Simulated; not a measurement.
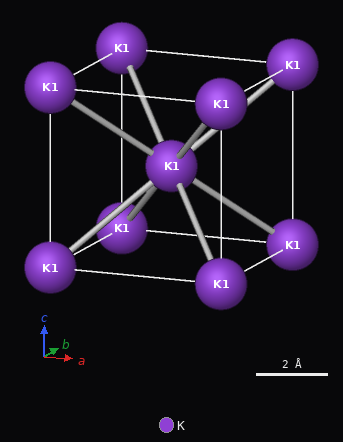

*The structure as given in the input (ball-and-stick view of the cell 2 times as large as that of the calculation, set on its symmetry axes, seen slightly off an axis; atoms are numbered from 1 in the order of the input). An atom can appear more than once, as a periodic image.*

**Geometry relaxation, with input and output: K**

The run: geometry relaxation of K (Im-3m, 1 atom in the cell). Method and program: DFT PBEsol, scalar-relativistic, plane waves, PAW, no spin polarisation.

The structure derives from an entry of the Crystallography Open Database. Figures and captions count atoms from 1; the log counts them from 0 in places.

Input:
```yaml
crystal:
  lattice:
    - [-2.618, 2.618, 2.618]
    - [2.618, -2.618, 2.618]
    - [2.618, 2.618, -2.618]
  atoms:
    - { symbol: K, position: [0.0, 0.0, 0.0] }
basis:
  ecutwfc: 420
kpoints:
  mp_grid: { grid: [12, 12, 12] }
hamiltonian:
  xc: pbesol
scf:
  occupations: { method: gaussian, width: 0.1 }
output:
  forces: true
  stress: true
  eigenvalues: true
  write_density: true
  write_potential: true
  elf: true
  volumetric_format: npy
relax:
  adjacent_minimum: "off"
  f_tol: 0.005
  max_steps: 80
  cell: { stress_tol: 0.05 }
```

Machine: 1 thread of Arm Neoverse V2, 24 GiB of memory available, shared host.

Run as:
```bash
dft run input.yaml --threads 1 --pin off --max-ram 2560MiB --backend cpu --events-out ev --progress --plain --runs-dir out
```

The program's output:
```
Engine: dft, aarch64-unknown-linux-gnu
Pseudopotentials: kind: paw
Pseudopotential: K, paw, valence charge 9, recommended cutoff 420 eV (normal), K.paw
Functional definition: PBEsol
  exchange = pbesol_x
  correlation = pbesol_c
Crystal: 1 atoms, lattice volume = 71.774 Å³
Basis set: ecut = 420 eV, 1433 PW (Γ), exchange–correlation on 64×64×64 points (8 copies of the dense FFT grid, shifted against one another)
Bands: 9, of which v1, the nominal top of the filled ones, is band 5 counted from 1 (4 counted from 0)
Symmetry: 48 space group operations
Space group: Im-3m (ITA 229), of the structure as read, at distance tolerance 4.2e-5 Å
k-points: 72 of 1728
Non-local potential: K, projectors of the file, l = 0: 3, l = 1: 2, l = 2: 2
PAW form: soft (Blöchl's): semilocal exchange-correlation on the pseudo side does not see the compensation charge
PAW frozen core: K, regenerated for the run's functional, and the local potential with it (the file was generated under x = pbe(κ = 0.804, μ = 0.2195149727645171), c = pbe(β = 0.06672455060314922))
PAW one-centre angular grid: K, 110 points (default); XC on 64 Gauss nodes
Initial density: superposition of atomic densities (neutral atoms: chi_scale 0, normalization atom), corrected by the library's trained network
Initial wavefunctions: pseudopotential atomic-orbital guess
Functional: x = pbesol(κ = 0.804, μ = 0.12345679012345678), c = pbesol(β = 0.046)
SCF iter   1: F=—  HF=-1516.029368 eV  |F-HF|=—  |Δ(HF+E_count)|=         —  Δρ=1.23e-3  dr2=5.89e-4  ethr=1.77e-3  ⟨swp⟩=5.1  Hψ=4700  notcnv=0
preconditioner: auto → Kerker (q_TF=auto, 1.930 Å⁻¹)  [metal: Δε(μ)=0.066 eV  Ē_g=4.094 eV  σ=0.100 eV  W_gap=0.36  n_scr=12 (ndim 8)  ℏωp=4.4 eV  f_vac=0.000  D(μ)=0.97/eV (n_scr^D=0)]
SCF iter   2: F=—  HF=-1516.028986 eV  |F-HF|=—  |Δ(HF+E_count)|=   3.82e-4  Δρ=5.20e-4  dr2=7.56e-5  ethr=6.54e-6  ⟨swp⟩=2.1  Hψ=1491  notcnv=0
SCF iter   3: F=—  HF=-1516.028991 eV  |F-HF|=—  |Δ(HF+E_count)|=   5.37e-6  Δρ=1.51e-4  dr2=1.06e-5  ethr=8.40e-7  ⟨swp⟩=1.7  Hψ=779  notcnv=0
SCF iter   4: F=—  HF=-1516.028993 eV  |F-HF|=—  |Δ(HF+E_count)|=   1.31e-6  Δρ=3.01e-5  dr2=5.83e-7  ethr=1.18e-7  ⟨swp⟩=2.5  Hψ=872  notcnv=0
iter 5 did not close the SCF: its close was put off for the readings that it lacked (scf_convergence_deferred on its scf_iter line)
SCF iter   5: F=-1516.028993 eV  HF=-1516.028993 eV  |F-HF|=8.65e-9  |Δ(HF+E_count)|=   4.83e-7  Δρ=3.17e-6  dr2=5.12e-9  ethr=6.48e-9  ⟨swp⟩=1.5  Hψ=664  notcnv=0
SCF iter   6: F=-1516.028993 eV  HF=-1516.028993 eV  |F-HF|=3.23e-10  |Δ(HF+E_count)|=   9.58e-9  Δρ=6.48e-7  dr2=3.63e-10  ethr=5.69e-11  ⟨swp⟩=5.4  Hψ=3309  notcnv=0
SCF 1 converged in 6 iterations: F = -1516.028993 eV  dr2 = 3.63e-10
  greatest PAW one-centre occupation: 0.987 electrons in one spin orbital (limit 2), on the K atom at site 0 (counted from 0), in its partial waves of l = 0
relax step   1: F+E_penalty+E_count = -1516.02899316 eV  Δ(F+E_penalty+E_count) = +0.000e0 eV  max|allowed force component| = 0.000e0 eV/Å  Δτ_max = 0.0000 Å  P = -0.043 GPa  Ω = 71.774 Å³  (6 SCF iters, dr2 threshold 1.00e-7 eV, accepted)
Initial density: handed on by an earlier stage of this run
Initial wavefunctions: pseudopotential atomic-orbital guess (no wavefunctions were taken with the density)
iter 1 solved again at ethr=1.80e-7 eV; its pass at ethr=3.10e-3 eV (dr2=1.62e-5 eV) is discarded
SCF iter   1: F=—  HF=-1516.028993 eV  |F-HF|=—  |Δ(HF+E_count)|=         —  Δρ=6.19e-7  dr2=3.41e-10  ethr=1.80e-7  ⟨swp⟩=3.4  Hψ=6737  notcnv=0
eigensolver tolerance schedule: the retry pair's looser diagonalisation over-reported the residual by 47538.55 of it (diagonalisation noise at an unbounded share of the residual, at the tolerance the schedule requests for it); recorded, not acted on — ethr = c·dr2/N_el stays at c = 1.0e-1
preconditioner: auto → Kerker (q_TF=auto, 1.930 Å⁻¹)  [metal: Δε(μ)=0.066 eV  Ē_g=4.088 eV  σ=0.100 eV  W_gap=0.36  n_scr=12 (ndim 8)  ℏωp=4.4 eV  f_vac=0.000  D(μ)=0.97/eV (n_scr^D=0)]
SCF iter   2: F=—  HF=-1516.028993 eV  |F-HF|=—  |Δ(HF+E_count)|=   3.66e-7  Δρ=4.98e-7  dr2=2.06e-10  ethr=3.78e-12  ⟨swp⟩=2.9  Hψ=1111  notcnv=0
SCF iter   3: F=—  HF=-1516.028993 eV  |F-HF|=—  |Δ(HF+E_count)|=  1.75e-10  Δρ=3.79e-7  dr2=3.45e-11  ethr=2.29e-12  ⟨swp⟩=1.6  Hψ=707  notcnv=0
SCF iter   4: F=—  HF=-1516.028993 eV  |F-HF|=—  |Δ(HF+E_count)|=  7.73e-12  Δρ=2.48e-7  dr2=1.40e-11  ethr=1.00e-12  ⟨swp⟩=1.0  Hψ=648  notcnv=0
SCF iter   5: F=-1516.028993 eV  HF=-1516.028993 eV  |F-HF|=2.27e-13  |Δ(HF+E_count)|=  4.55e-12  Δρ=7.45e-8  dr2=6.90e-13  ethr=1.00e-12  ⟨swp⟩=4.4  Hψ=1966  notcnv=0
SCF 2 converged in 5 iterations: F = -1516.028993 eV  dr2 = 6.90e-13
relax step   2: F+E_penalty+E_count = -1516.02899316 eV  Δ(F+E_penalty+E_count) = -2.751e-11 eV  max|allowed force component| = 0.000e0 eV/Å  Δτ_max = 0.0000 Å  P = -0.043 GPa  Ω = 71.774 Å³  stress off target by 4.26e-2 GPa  SCF on the basis re-selected at this cell (its energy is not comparable with the rows above)  (5 SCF iters)
```

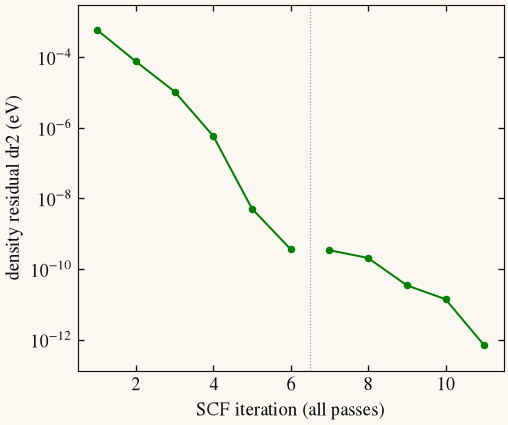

*Convergence of the self-consistent field: density residual dr2 against the SCF iteration. The dotted lines part the SCF passes of the relaxation: geometry steps, rejected trials and re-solves on a re-selected basis.*

The passes take 6 and 5 iterations.

```
basis re-selected at this cell: Δ(F+E_penalty+E_count) = -2.751e-11 eV, ΔP = +0.000 GPa vs the last step (what re-selecting the basis moved, of the pressure what is left beyond the Pulay correction that the steps carried, after the strain that the cell walked since its last selection, with what the two solves' SCF thresholds leave and, on support functions, any second-order correction that the steps lacked; it is no measure of the basis error at this ecutwfc). This SCF's stress stands 4.26e-2 GPa from its target on what of the cell is left free (relax.cell.stress_tol is 5.00e-2 GPa) and its largest allowed force component is 0.00e0 eV/Å (relax.f_tol is 5.00e-3 eV/Å): within both
SCF converged after 5 iterations
Free energy (F): -1516.028993 eV
Harris-Foulkes:  -1516.028993 eV  (|F-HF|=2.27e-13)
Internal energy: -1516.024121 eV  (E = F + TS)
E sigma→0 (E₀):  -1516.026557 eV
Entropy (-TS):   -0.004873 eV (-4.873 meV/atom)
Fermi energy:    1.797151 eV
--- Per-component energies (eV) ---
  E_band       = -141.587976
  E_kinetic    = 251.938340
  E_local      = -749.269707  (includes V_loc(G=0)·N_el)
  E_nonlocal   = 13.817921
  E_hartree    = 266.506503
  E_xc         = -131.975566
  E_vxc        = -161.672972  (∫ρ·V_xc dr)
  E_paw        = -761.811698  (= ΣΔE_a)
  E_vpaw       = -29.414558  (= ΣTr[D̂ρ^β])
  E_aug_tail   = -0.000003  (compensation charges beyond the density's cutoff)
  E_ewald      = -405.337795
  E_core_change = 0.107885  (= ΣΔE_core)
  E_smearing   = -0.004873  (= −TS)
  E_closure    = -0.000000  (closes the sum)
  Σ components = -1516.028993   (vs F -1516.028993, Δ=0.00e0)
--- Forces (eV/Å), atoms counted from 1 ---
  atom   1  K     -0.00000000     0.00000000    -0.00000000
  max |Σ_I F_I| component: 5.65e-32 eV/Å
--- Stress (GPa, compression-positive) ---
       -0.042560      -0.000000      -0.000000
       -0.000000      -0.042560       0.000000
       -0.000000      -0.000000      -0.042560
  P = ⅓ Tr σ = -0.0426 GPa (-0.426 kbar)
--- Band table (eV; the first three rows and the last of 72) ---
  k-point 0: bands = ["-30.1660", "-13.6768", "-13.6768", "-13.6768", "-0.3812", "6.1219", "6.1219", "6.1219", "7.0445"]
  k-point 1: bands = ["-30.1657", "-13.6819", "-13.6785", "-13.6768", "-0.2931", "5.9927", "6.0079", "6.1921", "6.8869"]
  k-point 2: bands = ["-30.1648", "-13.6958", "-13.6831", "-13.6768", "-0.0328", "5.4911", "5.7408", "6.4004", "6.7973"]
  k-point 71: bands = ["-30.1576", "-13.7307", "-13.7307", "-13.7307", "3.4759", "3.4759", "5.3388", "5.3388", "5.3388"]
--- Relaxed structure (1 steps of the walk, 1 accepted, 1 SCFs on fresh bases) ---
  F+E_penalty+E_count = -1516.02899316 eV   max|allowed force component| = 0.000e0 eV/Å   (the final SCF, on the basis selected at the relaxed cell)
  cell:  # Å, volume = 71.7743 Å³
    - [-2.618, 2.618, 2.618]
    - [2.618, -2.618, 2.618]
    - [2.618, 2.618, -2.618]
  atoms:
    - { symbol: K, position: [0.0, 0.0, 0.0] }
```

Trajectory as extended XYZ (Å, eV, eV/Å), 2 frames, from step=1 to step=2:
```
1
Lattice="-2.6180 2.6180 2.6180 2.6180 -2.6180 2.6180 2.6180 2.6180 -2.6180" Properties=species:S:1:pos:R:3:forces:R:3 step=1 energy=-1516.02899 pressure_GPa=-0.04
K     0.0000    0.0000    0.0000    0.0000   0.0000   0.0000
1
Lattice="-2.6180 2.6180 2.6180 2.6180 -2.6180 2.6180 2.6180 2.6180 -2.6180" Properties=species:S:1:pos:R:3:forces:R:3 step=2 energy=-1516.02899 pressure_GPa=-0.04
K     0.0000    0.0000    0.0000    0.0000   0.0000   0.0000
```

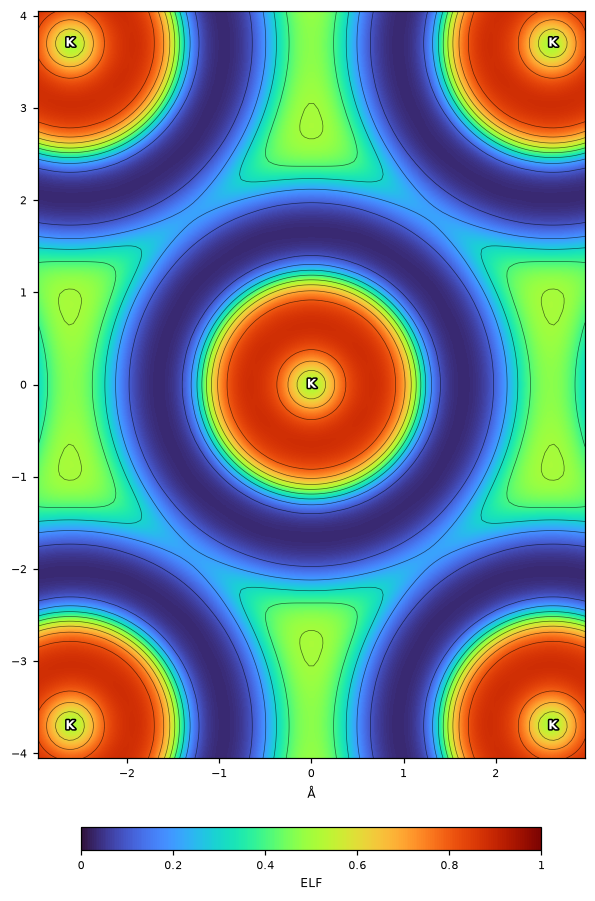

*ELF on the (101) plane of the conventional cell.*

K–K (4.53 Å): the ELF is about 0.20 at the midpoint (no shared electron pair). The strong features right at K lie inside the PAW spheres (semicore, d or f shells) and say nothing about bonding. The plotted fields are those of the smooth pseudo-waves, so they aren't physical inside the PAW spheres.

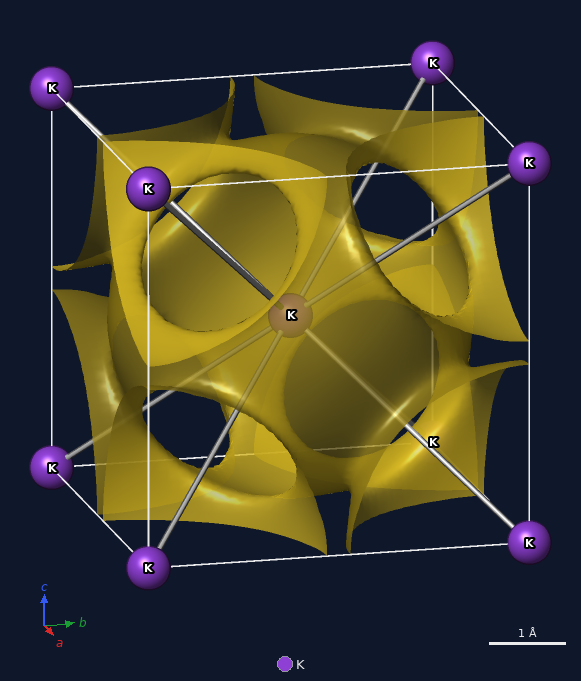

*Isosurface of the electron localisation function at 0.4 (yellow), seen slightly off an axis. Core shells and regions of very low density are left out. Sticks mark near contacts. The outline is the cell set on symmetry axes.*

Along the contacts the grid gives the following. K–K (4.53 Å): the ELF is about 0.20 at the midpoint (no localised pair between them).

Summary:

```tsv
quantity	value
outcome	converged
space group (tolerance 0.01 Å)	Im-3m (229)
electrons treated	9
free energy	−1516.0290 eV
Fermi energy	1.797 eV
gap on the k-point mesh	none (metallic)
pressure	−0.04 GPa
final volume	71.77 Å³
largest force (length of the vector) at the end	under 0.001 eV/Å
final cell	a = 4.535 Å, b = 4.535 Å, c = 4.535 Å, α = 109.47°, β = 109.47°, γ = 109.47°
wall time	5.1 s
peak memory	0.34 GiB
```
